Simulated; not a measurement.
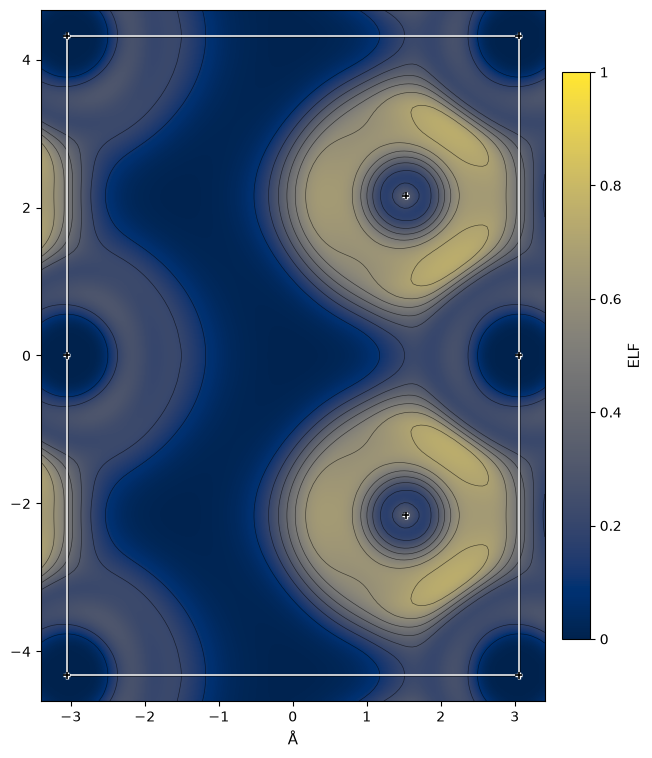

The electron localisation function on a plane through atoms (crosses mark nuclei in the plane).

Theory: DFT PBE+D3(BJ), scalar-relativistic, plane waves, PAW.

Candidates:
A. Hf$_{4}$S$_{8}$N (cell with a defect), a = 6.80 Å, b = 6.80 Å, c = 7.21 Å, α = 105.36°, β = 105.36°, γ = 116.00°. Spin-polarised.
B. Al (slab), a = 5.63 Å, b = 5.63 Å, c = 23.90 Å, α = 90.00°, β = 90.00°, γ = 120.00°. 
C. InAs, a = 6.11 Å, b = 6.11 Å, c = 6.11 Å, α = 90.00°, β = 90.00°, γ = 90.00°. Space group F-43m.

Question: Which system is this?

Answer: Candidate C: InAs on the (101) plane of the conventional cell, which holds In and As. In–As (2.65 Å): the ELF peaks at about 0.75 between the atoms.

Timing: 3 timed runs behind this needed 4.5 s to 4.2 min of wall time each, on 2 to 8 threads of Intel Xeon 6975P-C (Granite Rapids) or Intel Xeon Platinum 8259CL (Skylake/Cascade Lake). Shared hosts; development build.
